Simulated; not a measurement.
# Geometry relaxation of Ti9VO20 (charge +1) (part 4 of 4)

Continued. System: Ti9VO20 (defect cell, 30 atoms in the cell, total charge +1). Method: DFT PBEsol, scalar-relativistic, plane waves, PAW, spin-polarised; cutoff 420 eV, 2×2×2 k-mesh, Gaussian smearing of 0.02 eV, collinear spins. The structure derives from a Materials Project entry. It belongs to a series of runs on one base structure; here: V_Ti, charge +1, atoms relaxed at the host's cell.

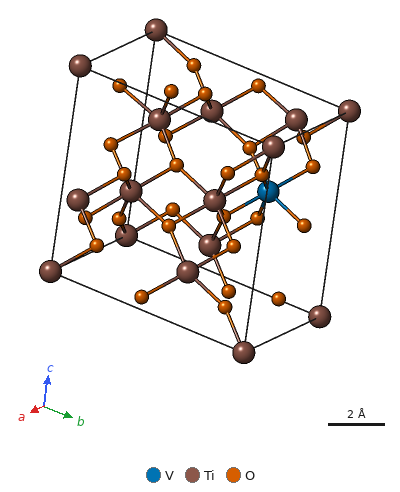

Figure 1. The geometry at step 7 of the log (ball-and-stick view of the cell of the calculation, seen slightly off an axis).

### Trajectory as extended XYZ, continued
```
30
Lattice="5.6532 1.8844 -4.7792 -1.8844 5.6532 4.7792 1.8844 -5.6532 4.7792" Properties=species:S:1:pos:R:3:forces:R:3 step=4 energy=-36416.67758
V     1.8844    1.8844    4.7792    0.0000   0.0000   0.0000
Ti    3.7691   -0.0087   -0.0168    0.0380   0.0340   0.0523
Ti   -1.8931    5.6529    4.7959    0.0340  -0.0380  -0.0523
Ti    3.7775    3.7691    0.0168   -0.0340   0.0380  -0.0523
Ti    1.8841   -1.8757    4.7624   -0.0380  -0.0340   0.0523
Ti   -0.0102    1.8871    2.3751    0.0602  -0.0096   0.0415
Ti    1.8817   -0.0102    7.1832    0.0096   0.0602  -0.0415
Ti    3.7790    1.8817    2.3751   -0.0602   0.0096   0.0415
Ti    3.7715   -1.8742    2.4041   -0.0096  -0.0602  -0.0415
Ti    5.6532    0.0000   -2.3896    0.0000   0.0000   0.0000
O     0.0578    1.8955    4.4133    0.0068   0.0076  -0.0188
O     1.8755   -0.0043   -0.4145   -0.0434  -0.0041  -0.0020
O     3.7110    1.8732    4.4133   -0.0068  -0.0076  -0.0188
O     3.7777   -1.8801    4.3647    0.0434   0.0041  -0.0020
O     5.6532    0.0000   -0.4099    0.0000   0.0000   0.0002
O     5.6925    1.8939   -2.7897   -0.0164  -0.0096  -0.0023
O     0.0161    3.7964    1.9633   -0.0085  -0.0012  -0.0228
O     3.7527   -0.0276    1.9633    0.0085   0.0012  -0.0228
O     3.7688   -3.7688    1.8957    0.0000   0.0000   0.1312
O     3.7294    3.7593    1.9895    0.0164   0.0096  -0.0023
O     1.8801   -3.7599    5.1936   -0.0041   0.0434   0.0020
O     1.8732    0.0578    5.1450   -0.0076   0.0068   0.0188
O     3.7731    1.8755    0.4145    0.0041  -0.0434   0.0020
O     3.7799   -1.9422    0.3659    0.0076  -0.0068   0.0188
O     3.7688    5.6532    0.4099    0.0000   0.0000  -0.0002
O     1.8844    1.8844    2.8834    0.0000   0.0000  -0.1312
O     1.8749    5.6925    2.7897    0.0096  -0.0164   0.0023
O    -0.0276    0.0161    7.5950    0.0012  -0.0085   0.0228
O     5.6808   -1.9005    2.8158   -0.0012   0.0085   0.0228
O     1.8939   -1.9238    2.7897   -0.0096   0.0164   0.0023
30
Lattice="5.6532 1.8844 -4.7792 -1.8844 5.6532 4.7792 1.8844 -5.6532 4.7792" Properties=species:S:1:pos:R:3:forces:R:3 step=7 energy=-36416.68300
V     1.8844    1.8844    4.7792    0.0000   0.0000   0.0000
Ti    3.7738   -0.0050   -0.0098   -0.0004   0.0118   0.0159
Ti   -1.8894    5.6482    4.7890    0.0118   0.0004  -0.0159
Ti    3.7737    3.7738    0.0098   -0.0118  -0.0004  -0.0159
Ti    1.8794   -1.8794    4.7693    0.0004  -0.0118   0.0159
Ti   -0.0051    1.8857    2.3735    0.0058  -0.0102   0.0157
Ti    1.8831   -0.0051    7.1848    0.0102   0.0058  -0.0157
Ti    3.7739    1.8831    2.3735   -0.0058   0.0102   0.0157
Ti    3.7701   -1.8793    2.4057   -0.0102  -0.0058  -0.0157
Ti    5.6532    0.0000   -2.3896    0.0000   0.0000   0.0000
O     0.0636    1.8980    4.4091    0.0066  -0.0002  -0.0259
O     1.8738   -0.0065   -0.4121    0.0019   0.0082   0.0107
O     3.7051    1.8707    4.4091   -0.0066   0.0002  -0.0259
O     3.7794   -1.8779    4.3670   -0.0019  -0.0082   0.0107
O     5.6532    0.0000   -0.4073    0.0000   0.0000  -0.0004
O     5.6821    1.8923   -2.7933   -0.0070   0.0075   0.0074
O     0.0091    3.7974    1.9612    0.0121  -0.0046  -0.0078
O     3.7597   -0.0286    1.9612   -0.0121   0.0046  -0.0078
O     3.7688   -3.7688    1.9118    0.0000   0.0000  -0.0061
O     3.7399    3.7609    1.9858    0.0070  -0.0075   0.0074
O     1.8779   -3.7582    5.1913    0.0082  -0.0019  -0.0107
O     1.8707    0.0636    5.1492    0.0002   0.0066   0.0259
O     3.7753    1.8738    0.4121   -0.0082   0.0019  -0.0107
O     3.7824   -1.9480    0.3701   -0.0002  -0.0066   0.0259
O     3.7688    5.6532    0.4073    0.0000   0.0000   0.0004
O     1.8844    1.8844    2.8674    0.0000   0.0000   0.0061
O     1.8765    5.6821    2.7933   -0.0075  -0.0070  -0.0074
O    -0.0286    0.0091    7.5971    0.0046   0.0121   0.0078
O     5.6818   -1.8935    2.8180   -0.0046  -0.0121   0.0078
O     1.8923   -1.9133    2.7933    0.0075   0.0070  -0.0074
```

### Key numbers

- outcome: converged
- electrons treated: 240
- free energy: −36416.6830 eV
- Fermi energy: 8.016 eV
- gap on the k-point mesh: 1.87 eV
- net moment of the cell: 0.00 μB
- integrated absolute moment: 0.00 μB
- final volume: 339.41 Å³
- largest force (length of the vector) at the end: 0.027 eV/Å
- hardware: 8 threads of Arm Neoverse V1, 24 GiB of memory available, shared host
- wall time: 68 s (CPU time 8.8 min)
- peak memory: 1.7 GiB

### Notes

Warnings of the run: some starting moments were not kept. The cell is charged and computed with a neutralising background, so its energy and pressure depend on the cell and aren't those of a real crystal. Semilocal DFT without U tends to delocalise the d electrons of such compounds and to underestimate the gap.
